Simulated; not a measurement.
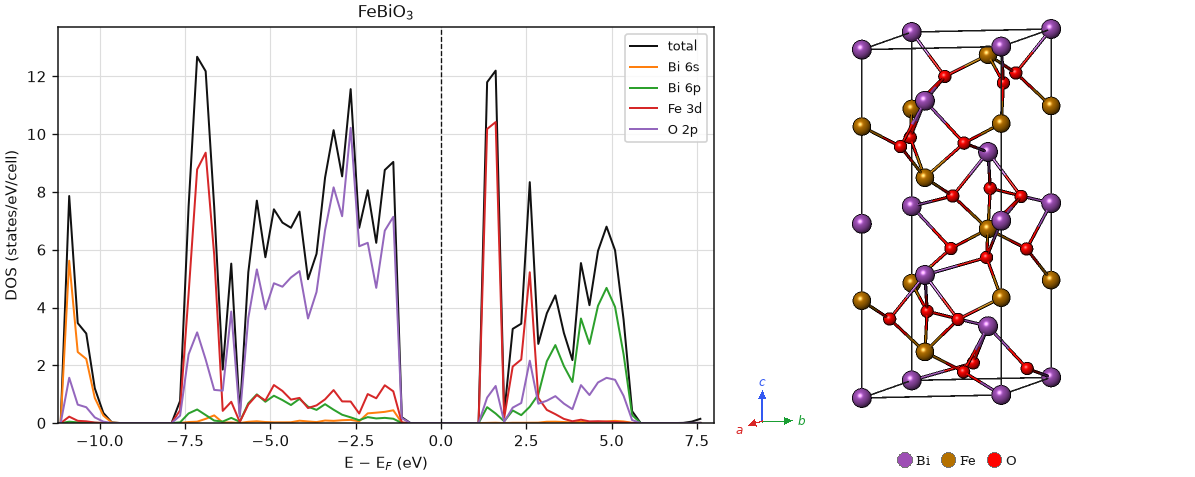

Density of states, beside the structure. Energies are counted from the Fermi level. The partial curves are projected on Löwdin-orthogonalised atomic shells.

The material is FeBiO₃, space group R3c (No. 161), 10 atoms in the cell.

Level of theory: DFT with r2SCAN, PAW plane waves, Ueff = 1.62 eV on Fe d, spin-polarised, 4×4×4 k mesh, 500 eV cutoff.

Question: Is there a gap at the Fermi level, and how wide?

Answer: There is a gap; over the k points computed it is 2.43 eV.

Question: How wide is the upper valence band?

Answer: The upper group of valence states starts about 6.4 eV under the valence-band top (which lies at −1.2 eV on this axis), with a gap beneath it; it holds about 46 electrons a cell.

Gaps of Fe, Co and Ni magnets come out somewhat low on these PAW datasets. The cell is at −5 GPa in this functional. Spin-orbit coupling is left out, which matters for Bi.

The run behind this (10 atoms in its input) needed 97 s (wall time) on 2 threads (processor not recorded). The program was a development build.
